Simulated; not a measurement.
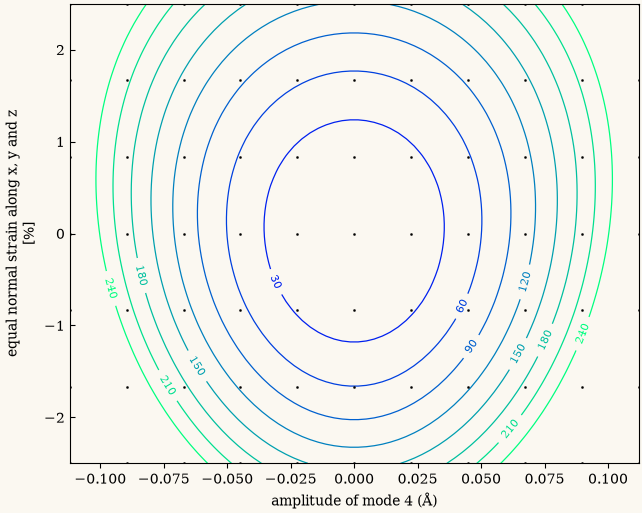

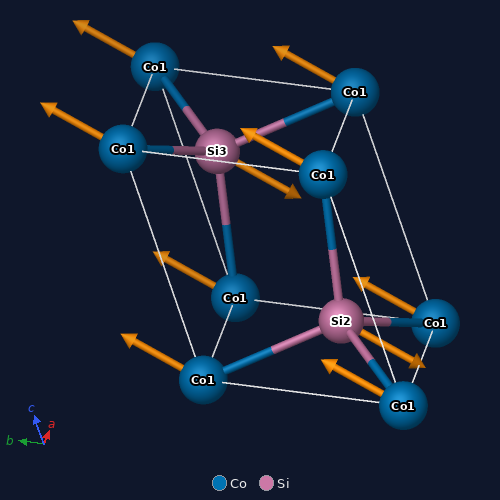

Energy landscape of CoSi₂ (Fm-3m, No. 225; 3 atoms in the cell). The energy is mapped over a normal mode and a strain (zone-centre modes of the 3-atom cell of this scan) (x, y and z along the cube axes). Coordinates scanned: (1) amplitude of mode 4 (344 cm⁻¹), largest displacement in the unstrained cell; (2) equal normal strain along x, y and z. Nothing is relaxed (the pattern is fixed in fractional coordinates). Grid: 11 × 7 points; 42 points were computed and 35 follow by symmetry. Points are written as (first, second). All energies are given in meV per cell relative to the lowest grid point. The runs have no spin polarisation; a magnetic state may lie lower. These are results of DFT PBEsol, scalar-relativistic, plane waves, PAW, not measurements. Settings: cutoff 520 eV, k-mesh 14×14×14, gaussian smearing 0.15 eV, no spin polarisation.

Drawn: contour lines labelled in meV (none above 240), dots at the grid points. Between grid points the surface is interpolated. The second picture is the structure at the lowest point

**Where are the wells?**

The lowest grid point is at (0.000 Å, 0.00 %). It is the only kind of minimum in the scanned range. The highest grid point, (−0.112 Å, −2.50 %), lies 516 meV above the lowest.

The whole map (42 points run) took 12 min on 2 threads of Arm Neoverse N1, with other jobs on the host.

PAW datasets: the set soft_1.
